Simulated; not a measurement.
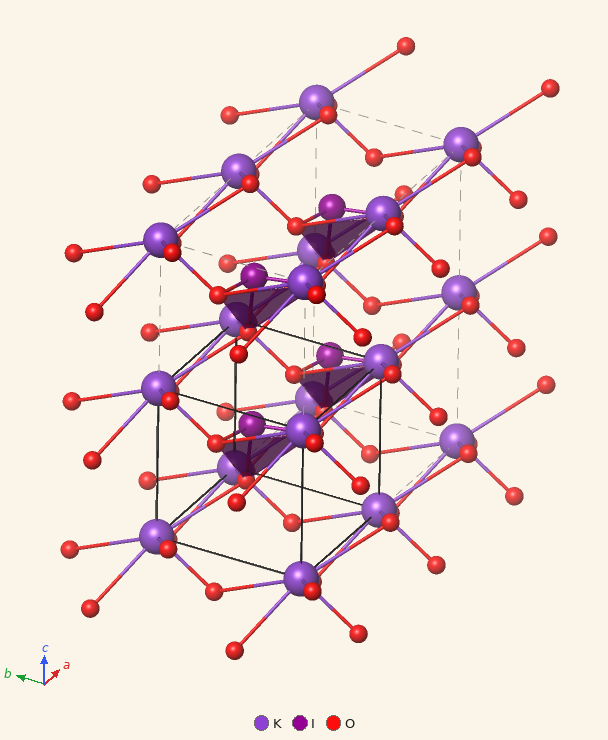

A polyhedral rendering, viewed from a general direction. The drawing covers 2×1×2 cells, and the solid lines enclose one unit cell. A few atoms beyond the faces are included. Cell: a = 4.522 Å, b = 4.522 Å, c = 4.522 Å, α = 88.49°, β = 88.49°, γ = 88.49°.

Caption:

- The formula is KIO$_{3}$.
- The space group is P1: only translations remain.
- Content of the cell: 1 K, 1 I, 3 O (Z = 1).

Starting structure: a structure listed in the Materials Project. The cell was then strained or its atoms displaced on purpose. A calculation with the program used it as input.

At this level of theory the cell isn't at rest (force components up to 2.0 eV/Å), so its distances can differ from those at equilibrium, the more so the softer the solid.

Cost: the LDA single point behind this (5 atoms in its input) needed 15 s of wall time on one thread (processor not recorded). The program was a development build.
